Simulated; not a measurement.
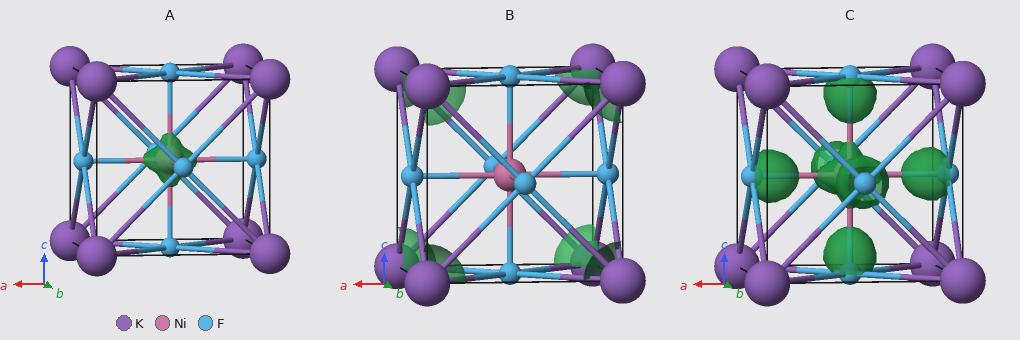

KNiF$_{3}$: densities of the states in three energy windows, as isosurfaces (each at a level of its own) in the conventional cell.

Space group Pm-3m; spin-polarised. Net moment 2.0 μB in the 5-atom cell of the calculation; not all magnetic orders were tried.

Method: DFT PBEsol, scalar-relativistic, plane waves, PAW.

The plotted fields are those of the smooth pseudo-waves, so they aren't physical inside the PAW spheres.

Match the panels to the energy ranges (zero at the valence-band maximum): −11.96 to −11.59 eV, −7.6 to −5.1 eV and +0.4 to +1.0 eV.

Panel A: +0.4 to +1.0 eV, the bottom of the conduction band, mainly Ni 3d (90 %).
Panel B: −11.96 to −11.59 eV, a separate group of bands, mainly K 3p (over 95 %).
Panel C: −7.6 to −5.1 eV, the lower third of the upper valence band, mainly F 2p (80 %) and Ni 3d (15 %).
The characters are Löwdin shares on a minimal set of atomic orbitals.

Of two timed runs behind this (inputs of 5 atoms), the shorter took 5.4 s of wall time and the longer 40 s, on 2 threads of Intel Xeon at 2.5 GHz (Skylake/Cascade Lake). The hosts were shared, and the program was a development build.
